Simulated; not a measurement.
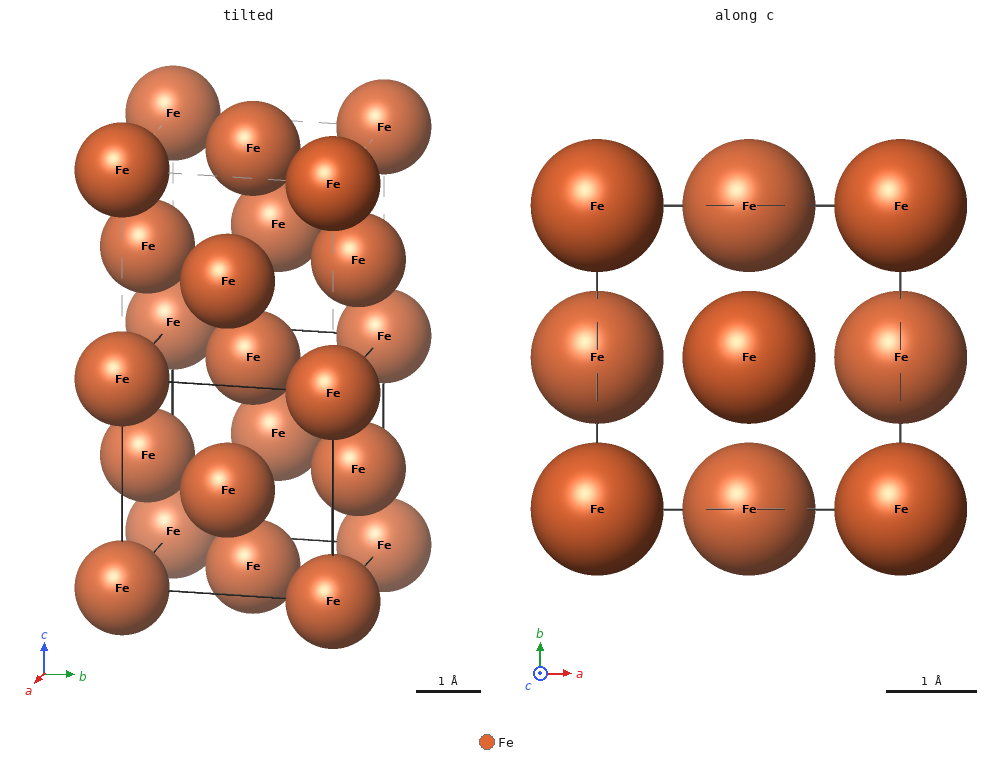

Spheres-only drawing of the structure, looking slightly off an axis and along the c axis. The conventional unit cell (solid box) is repeated to 1×1×2 cells. Cell: a = 3.406 Å, b = 3.406 Å, c = 3.406 Å, α = 90.00°, β = 90.00°, γ = 90.00°.

State composition, symmetry and coordination.

The element is iron. Its lattice is face-centred cubic, its space group Fm-3m (No. 225). This arrangement goes by the name face-centred cubic (Cu type). The cell holds four atoms. Fe is coordinated by twelve Fe in a cuboctahedral arrangement at about 2.4 Å.

Starting structure: a structure as deposited in the Crystallography Open Database, with elements exchanged, so it need not be a known form of the compound. The structure drawn was relaxed with the program, DFT PBEsol, scalar-relativistic, plane waves, PAW.

The PBEsol cell relaxation behind this needed 19 s on one thread of Arm Neoverse V1, with a peak memory of 0.34 GiB. The host was shared, so the time is rough. The program was a development build.
